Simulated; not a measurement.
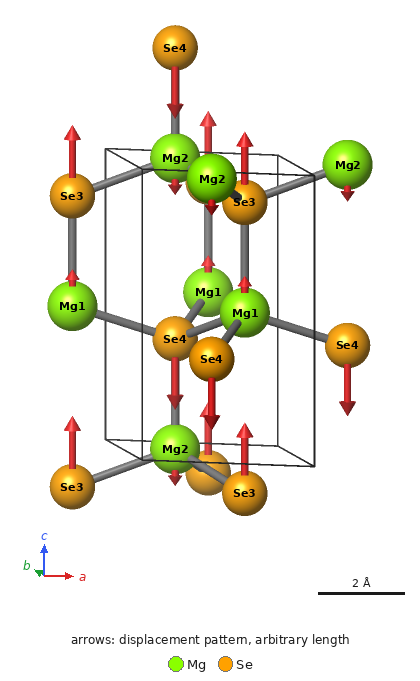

One vibrational mode of solid MgSe at the zone centre. The red arrows are the displacements of the atoms (eigenvector over the root of the mass), of arbitrary overall length and sign. A ball-and-stick model of the cell of the calculation, seen slightly off an axis.

Computed with DFT PBE, scalar-relativistic, plane waves, PAW.

Input
```yaml
crystal:
  lattice:
    - [4.2573312473, 2.9e-09, 0.0]
    - [-2.1286656262, 3.6869570111, 0.0]
    - [0.0, 0.0, 6.863921266]
  atoms:
    - { symbol: Mg, position: [0.6666666667, 0.3333333333, 0.4980219276] }
    - { symbol: Mg, position: [0.3333333333, 0.6666666667, 0.9980219276] }
    - { symbol: Se, position: [0.6666666667, 0.3333333333, 0.8769780724] }
    - { symbol: Se, position: [0.3333333333, 0.6666666667, 0.3769780724] }
basis:
  ecutwfc: 420
kpoints:
  mp_grid: { grid: [6, 6, 4] }
hamiltonian:
  xc: pbe
scf:
  occupations: { method: fixed }
output:
  eigenvalues: true
phonons:
  method: dfpt
  dielectric: true
  rigid_motions: translations
  eigenvectors: true
  qmesh: [2, 2, 1]
  temperatures: { t_max: 1000, t_step: 100 }
  qpath:
    path:
      - [[0.0, 0.0, 0.0], [0.5, 0.0, 0.0], [0.33333333, 0.33333333, 0.0], [0.0, 0.0, 0.0], [0.0, 0.0, 0.5], [0.5, 0.0, 0.5], [0.33333333, 0.33333333, 0.5], [0.0, 0.0, 0.5]]
      - [[0.5, 0.0, 0.5], [0.5, 0.0, 0.0]]
      - [[0.33333333, 0.33333333, 0.5], [0.33333333, 0.33333333, 0.0]]
    npoints: 8
```

Command:
```bash
dft run input.yaml --threads 1 --pin off --max-ram 2560MiB --backend cpu --events-out ev --progress --plain --runs-dir out
```

Frequencies are those without the non-analytic (LO–TO) term.

Describe the mode and give its frequency.

This is the B₁ mode at 161 cm⁻¹, optical level 2 of 6, counted from below, silent by symmetry (neither infrared- nor Raman-active). All motion is along c; atoms of one kind move against one another, with no net shift of any sublattice; the kinetic energy is shared as Se 97 %, Mg 3 %.

Cost: the PBE phonon run behind this took 3.3 min on one thread of AMD EPYC 9B14 (Zen 4), with a peak memory of 1.1 GiB. The host was shared, so the time is rough. The program was a development build.
